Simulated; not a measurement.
Cell and atoms:

```
CELL_PARAMETERS angstrom
2.42074 0.00000 0.00000
-1.21037 2.09642 0.00000
0.00000 0.00000 8.43683
ATOMIC_POSITIONS crystal
C 0.00000 0.00000 0.33380
C 0.00000 0.00000 0.66620
C 0.66667 0.33333 0.66713
C 0.66667 0.33333 0.99954
C 0.33333 0.66667 0.00046
C 0.33333 0.66667 0.33287
```

Question: Say what kind of structure these coordinates give.

Answer: The element is carbon. Symmetry: R-3m (No. 166), rhombohedral (trigonal R) lattice. The cell holds six atoms. The neighbours of C are three C in a trigonal planar arrangement at 1.40 Å. The contacts within bonding distance build C layers parallel to (001).

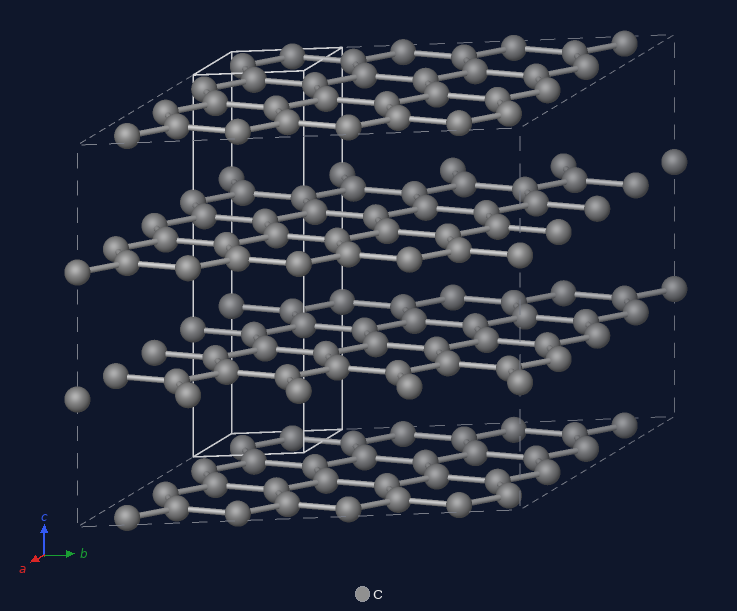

The crystal in a ball-and-stick representation, seen slightly off an axis. The solid frame is a single conventional unit cell within a 4×4×1 block.

It derives from a structure listed in the Materials Project. It was relaxed with DFT LDA, scalar-relativistic, plane waves, PAW under a constraint or pressure on the cell, so some stress remains.

At this level of theory the run's own cell isn't at rest (compressed, at 15 GPa), so its distances can differ from those at equilibrium, the more so the softer the solid.

Timing: the run behind this (2 atoms in its input) took 69 s of wall time on one thread of virtual AMD Turin (Zen 5), with a peak memory of 0.49 GiB. Launch command: `dft run input.yaml --threads 1 --pin off --max-ram 2560MiB --backend cpu --events-out ev --progress --plain --runs-dir out`. The host was shared, and the program was a development build.
